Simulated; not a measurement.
Consider LiZn$_{8}$O$_{8}$ (cell with a defect).

Input file:

```
crystal:
  lattice:
    - [0.0, 0.0, 5.2932331742]
    - [6.5587815588, -1.0e-10, 0.0]
    - [-3.2793907794, 5.6800714478, 0.0]
  atoms:
    - { symbol: Zn, position: [0.5006044116, 0.3333333333, 0.1666666667], spin: 0.1 }
    - { symbol: Zn, position: [0.5006044116, 0.3333333333, 0.6666666667] }
    - { symbol: Zn, position: [0.5006044116, 0.8333333333, 0.1666666667], spin: 0.1 }
    - { symbol: Zn, position: [0.5006044116, 0.8333333333, 0.6666666667], spin: 0.1 }
    - { symbol: Zn, position: [0.0006044116, 0.1666666667, 0.3333333333], spin: 0.1 }
    - { symbol: Zn, position: [0.0006044116, 0.1666666667, 0.8333333333], spin: 0.1 }
    - { symbol: Zn, position: [0.0006044116, 0.6666666667, 0.3333333333] }
    - { symbol: Zn, position: [0.0006044116, 0.6666666667, 0.8333333333], spin: 0.1 }
    - { symbol: O, position: [0.8797055884, 0.3333333333, 0.1666666667] }
    - { symbol: O, position: [0.8797055884, 0.3333333333, 0.6666666667] }
    - { symbol: O, position: [0.8797055884, 0.8333333333, 0.1666666667] }
    - { symbol: O, position: [0.8797055884, 0.8333333333, 0.6666666667] }
    - { symbol: O, position: [0.3797055884, 0.1666666667, 0.3333333333], spin: 0.1 }
    - { symbol: O, position: [0.3797055884, 0.1666666667, 0.8333333333], spin: 0.1 }
    - { symbol: O, position: [0.3797055884, 0.6666666667, 0.3333333333] }
    - { symbol: O, position: [0.3797055884, 0.6666666667, 0.8333333333], spin: 0.1 }
    - { symbol: Li, position: [0.2083333333, 0.0, 0.0], spin: 0.1 }
  host:
    lattice:
      - [3.2793907794, 0.0, 0.0]
      - [-1.6396953897, 2.8400357239, 0.0]
      - [0.0, 0.0, 5.2932331742]
    atoms:
      - { symbol: Zn, position: [0.6666666667, 0.3333333333, 0.5006044116] }
      - { symbol: Zn, position: [0.3333333333, 0.6666666667, 0.0006044116] }
      - { symbol: O, position: [0.6666666667, 0.3333333333, 0.8797055884] }
      - { symbol: O, position: [0.3333333333, 0.6666666667, 0.3797055884] }
basis:
  ecutwfc: 420
  xc_grid: 2
kpoints:
  mp_grid: { grid: [4, 4, 4], shift: [0.0, 0.0, 0.0] }
hamiltonian:
  xc: pbe
scf:
  occupations: { method: gaussian, width: 0.01 }
output:
  forces: true
  stress: false
  eigenvalues: true
  populations: true
  charged_corrections:
    defect_position: [0.20833333, 0.0, 0.0]
    epsilon: [[10.5528, 0.0, 0.0], [0.0, 10.5528, 0.0], [0.0, 0.0, 11.5878]]
  write_density: true
  write_potential: true
  elf: true
  volumetric_format: npy
magnetization:
  spin_polarized: true
relax:
  adjacent_minimum: "off"
  f_tol: 0.025
  max_steps: 45
```

Run with:

```sh
dft run input.yaml --threads 4 --pin off --max-ram 8192MiB --backend cpu --events-out ev --progress --plain --runs-dir out
```

The fields are those of the relaxed geometry.

The program warned that a starting moment wasn't kept; spin-polarised.

Theory: DFT PBE, scalar-relativistic, plane waves, PAW.

### What will maps of the valence pseudo-density and electron localisation function show?

Li–O (1.93 Å): ρ is about 0.41 e/Å³ halfway; the ELF peaks at about 0.80 in the valence shell of O, 0.6 Å from its nucleus, and is about 0.50 at the midpoint.
Zn–O (1.95 Å): the density is about 0.63 e/Å³ at the midpoint; the ELF peaks at about 0.85 in the valence shell of O, 0.6 Å from its nucleus, and is about 0.25 at the midpoint (no shared electron pair shows on this line).
Zn–O (1.98 Å): ρ at the midpoint is about 0.59 e/Å³; the ELF peaks at about 0.85 in the valence shell of O, 0.6 Å from its nucleus, and is about 0.25 at the midpoint: no shared electron pair shows on this line.
Zn–O (2.04 Å): the density is about 0.51 e/Å³ at the midpoint; the ELF peaks at about 0.85 in the valence shell of O, 0.6 Å from its nucleus, and is about 0.20 at the midpoint (no localised pair shows between them).

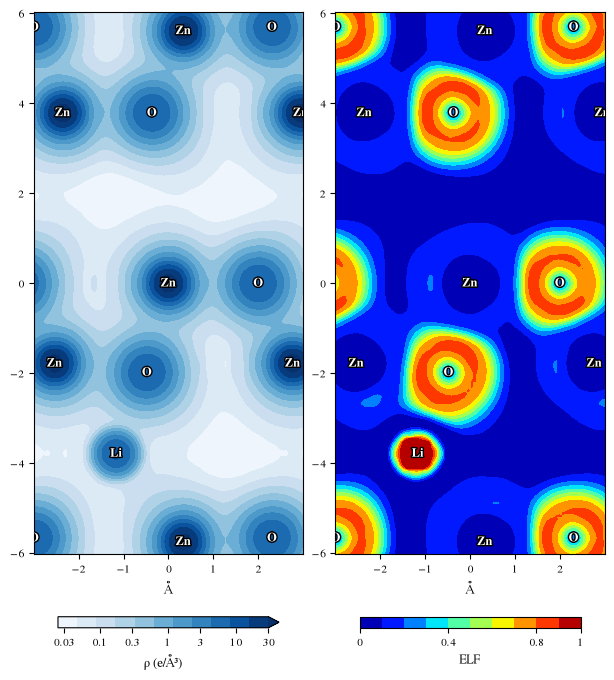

Computed valence pseudo-density and electron localisation function on the (011) plane of the calculation cell, in this order. 

Run time: the PBE relaxation behind this (17 atoms in its input) needed 61 s (wall time) on 4 threads of Intel Xeon 6975P-C (Granite Rapids), with a peak memory of 0.95 GiB. The machine was shared with other jobs. The program was a development build.
